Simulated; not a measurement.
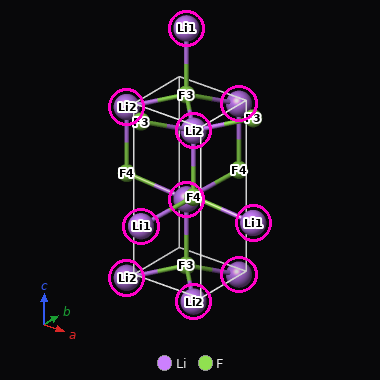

The system is LiF (P6_3mc, No. 186; 4 atoms in the cell); the picture shows the reference structure. 
- The energy is mapped over a free internal coordinate and the cell.
- First axis: shift of Li1 along [0 0 1] of the conventional cell, Cartesian (0 0 1), its symmetry partners moved as symmetry demands (measured in the relaxed cell). Second axis: c/a of the conventional cell at fixed volume.
- Nothing is relaxed (all other coordinates fixed).
- The grid has 11 × 11 points.
- Points are written as (first, second).
- All energies are given in meV/atom relative to the lowest grid point.
- Computed with an electronic-structure code, DFT PBE, scalar-relativistic, plane waves, PAW. Settings: cutoff 520 eV, k-mesh 9×9×6 in the order of the run's cell vectors, gaussian smearing 0.05 eV, no spin polarisation.

Its coordinates:

```yaml
crystal:
  lattice:
    - [3.12591, 0.00000, 0.00000]
    - [-1.56296, 2.70712, 0.00000]
    - [0.00000, 0.00000, 4.90188]
  atoms:
    - { symbol: Li, position: [0.33333, 0.66667, 0.38107] }
    - { symbol: Li, position: [0.66667, 0.33333, 0.88107] }
    - { symbol: F, position: [0.33333, 0.66667, 0.99393] }
    - { symbol: F, position: [0.66667, 0.33333, 0.49393] }
```

Range: shift of Li1 along [0 0 1] of the conventional cell, Cartesian (0 0 1), its symmetry partners moved as symmetry demands (measured in the relaxed cell) from −0.25 to 0.25 Å; c/a of the conventional cell at fixed volume from 1.443 to 1.694.

Predict the map.

Answer. The lowest grid point is at (0.00 Å, 1.568). It is the only kind of minimum in the scanned range. The highest grid point, (−0.25 Å, 1.443), lies 158.1 meV/atom above the lowest. Round the minimum the valley is strongly tilted: raising the first coordinate shifts the best value of the second coordinate downwards (coupling k₁₂/√(k₁₁k₂₂) about 0.7). The gap on the k-mesh is 7.6 eV at the lowest point and runs from 7.3 to 7.7 eV over the map.

| second ↓, first → | −0.25 | −0.20 | −0.15 | −0.10 | −0.05 | 0.00 | 0.05 | 0.10 | 0.15 | 0.20 | 0.25 |
| --- | --- | --- | --- | --- | --- | --- | --- | --- | --- | --- | --- |
| 1.694 | 38.6 | 21.1 | 11.0 | 6.6 | 6.7 | 10.0 | 15.7 | 23.1 | 31.4 | 40.1 | 48.7 |
| 1.669 | 41.9 | 22.2 | 10.5 | 4.9 | 4.0 | 6.5 | 11.6 | 18.4 | 26.2 | 34.5 | 42.8 |
| 1.643 | 46.7 | 24.7 | 11.2 | 4.1 | 2.1 | 3.7 | 8.1 | 14.3 | 21.6 | 29.4 | 37.3 |
| 1.618 | 53.3 | 28.6 | 13.0 | 4.4 | 1.1 | 1.7 | 5.2 | 10.7 | 17.5 | 24.8 | 32.2 |
| 1.593 | 61.6 | 34.0 | 16.2 | 5.7 | 0.9 | 0.4 | 3.0 | 7.8 | 13.9 | 20.7 | 27.7 |
| 1.568 | 71.8 | 41.1 | 20.7 | 8.2 | 1.8 | 0.0 | 1.5 | 5.4 | 10.8 | 17.1 | 23.6 |
| 1.543 | 84.1 | 49.9 | 26.7 | 11.9 | 3.7 | 0.5 | 0.8 | 3.8 | 8.4 | 14.0 | 20.0 |
| 1.518 | 98.8 | 60.6 | 34.3 | 17.0 | 6.8 | 1.9 | 0.9 | 2.8 | 6.5 | 11.4 | 16.8 |
| 1.493 | 115.8 | 73.4 | 43.6 | 23.6 | 11.1 | 4.4 | 1.9 | 2.6 | 5.4 | 9.4 | 14.2 |
| 1.468 | 135.5 | 88.5 | 54.8 | 31.7 | 16.7 | 8.0 | 3.9 | 3.2 | 4.9 | 8.1 | 12.1 |
| 1.443 | 158.1 | 105.9 | 68.1 | 41.6 | 23.8 | 12.8 | 6.8 | 4.6 | 5.1 | 7.3 | 10.5 |

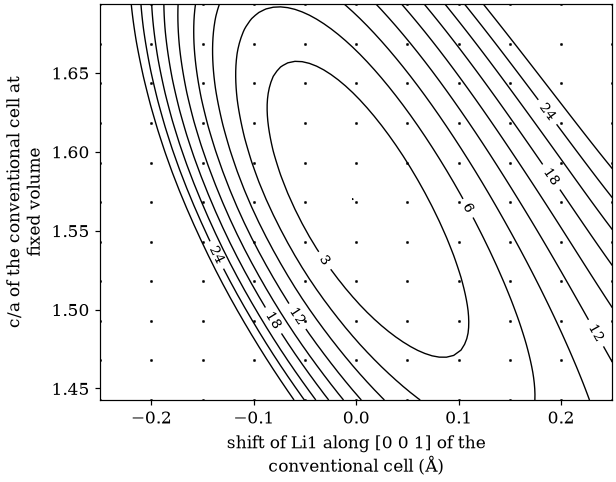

In the figure: contour lines labelled in meV/atom (none above 27), dots at the grid points. Between grid points the surface is interpolated.

The whole map (121 points run) took 6 min on 1 thread of Intel(R) Xeon(R) Platinum 8488C (Sapphire Rapids), with other jobs on the host.
